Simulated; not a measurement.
The calculation's input:

```
crystal:
  lattice:
    - [-5.9597880294, -5.9597880294, 5.9597880294]
    - [5.9597880294, -5.9597880294, -5.9597880294]
    - [5.9597880294, 5.9597880294, 5.9597880294]
  atoms:
    - { symbol: In, position: [0.25, 0.5, 0.25], spin: 0.2 }
    - { symbol: In, position: [0.0, 0.5, 0.5] }
    - { symbol: In, position: [0.5, 0.25, 0.25] }
    - { symbol: In, position: [0.25, 0.25, 0.5] }
    - { symbol: In, position: [0.0, 0.25, 0.75] }
    - { symbol: In, position: [0.75, 0.5, 0.75] }
    - { symbol: In, position: [0.5, 0.5, 0.0] }
    - { symbol: In, position: [1.0, 0.75, 0.25], spin: 0.2 }
    - { symbol: In, position: [0.75, 0.0, 0.25] }
    - { symbol: In, position: [0.5, 0.0, 0.5], spin: 0.2 }
    - { symbol: In, position: [0.25, 0.0, 0.75] }
    - { symbol: In, position: [0.0, 0.0, 0.0] }
    - { symbol: In, position: [0.75, 0.25, 0.0] }
    - { symbol: In, position: [0.75, 0.75, 0.5] }
    - { symbol: In, position: [0.5, 0.75, 0.75] }
    - { symbol: In, position: [0.25, 0.75, 0.0], spin: 0.2 }
    - { symbol: S, position: [0.25, 0.75, 0.25], spin: 0.2 }
    - { symbol: P, position: [0.0, 0.75, 0.5] }
    - { symbol: P, position: [0.5, 0.5, 0.25] }
    - { symbol: P, position: [0.25, 0.5, 0.5] }
    - { symbol: P, position: [0.0, 0.5, 0.75] }
    - { symbol: P, position: [0.75, 0.75, 0.75] }
    - { symbol: P, position: [0.5, 0.75, 0.0] }
    - { symbol: P, position: [0.0, 0.0, 0.25] }
    - { symbol: P, position: [0.75, 0.25, 0.25] }
    - { symbol: P, position: [0.5, 0.25, 0.5] }
    - { symbol: P, position: [0.25, 0.25, 0.75] }
    - { symbol: P, position: [0.0, 0.25, 0.0] }
    - { symbol: P, position: [0.75, 0.5, 0.0] }
    - { symbol: P, position: [0.75, 0.0, 0.5] }
    - { symbol: P, position: [0.5, 0.0, 0.75] }
    - { symbol: P, position: [0.25, 0.0, 0.0] }
  host:
    lattice:
      - [0.0, 2.9798940147, 2.9798940147]
      - [2.9798940147, 0.0, 2.9798940147]
      - [2.9798940147, 2.9798940147, 0.0]
    atoms:
      - { symbol: In, position: [0.0, 0.0, 0.0] }
      - { symbol: P, position: [0.25, 0.25, 0.25] }
basis:
  ecutwfc: 420
  xc_grid: 2
kpoints:
  mp_grid: { grid: [2, 2, 2], shift: [0.5, 0.5, 0.5] }
hamiltonian:
  xc: pbe
scf:
  occupations: { method: gaussian, width: 0.02 }
output:
  forces: true
  stress: false
  eigenvalues: true
  populations: true
  charged_corrections:
    defect_position: [0.25, 0.75, 0.25]
    epsilon: [[15.0794, 0.0, 0.0], [0.0, 15.0794, 0.0], [0.0, 0.0, 15.0794]]
  write_density: true
  write_potential: true
  elf: true
  volumetric_format: npy
magnetization:
  spin_polarized: true
relax:
  adjacent_minimum: "off"
  f_tol: 0.025
  max_steps: 45
```

Run with:

```sh
dft run input.yaml --threads 4 --pin off --max-ram 6144MiB --backend cpu --events-out ev --progress --plain --runs-dir out
```

The fields are those of the relaxed geometry.

The program warned that a starting moment wasn't kept; spin-polarised, but the moments vanished.

Level of theory: DFT PBE, scalar-relativistic, plane waves, PAW.

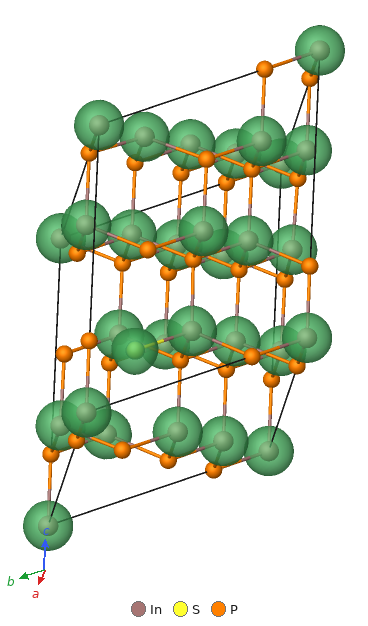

In16P15S (cell with a defect). Isosurface of the valence pseudo-density at 0.8 e/Å³ (green), seen at an oblique angle. Sticks mark near contacts.

> What does this surface tell about the bonding?

At this value the density breaks into separate islands; it holds about 50 % of the electrons treated as valence (semicore included). It bridges none of the near contacts. It is pinched off along the shortest In–P (2.57 Å) and In–S (2.66 Å) contacts. On the grid the lowest density along these lines, outside the cores, is 0.43 e/Å³ (In–P, 2.57 Å) and 0.34 e/Å³ (In–S, 2.66 Å).

> Metal or insulator at this level of theory?

It has no gap at the Fermi level in this calculation.

Time and hardware: the PBE relaxation behind this (32 atoms in its input) took 64 s of wall time on 4 threads of Intel Xeon 6975P-C (Granite Rapids), with a peak memory of 3 GiB. The machine was shared with other jobs. The program was a development build.
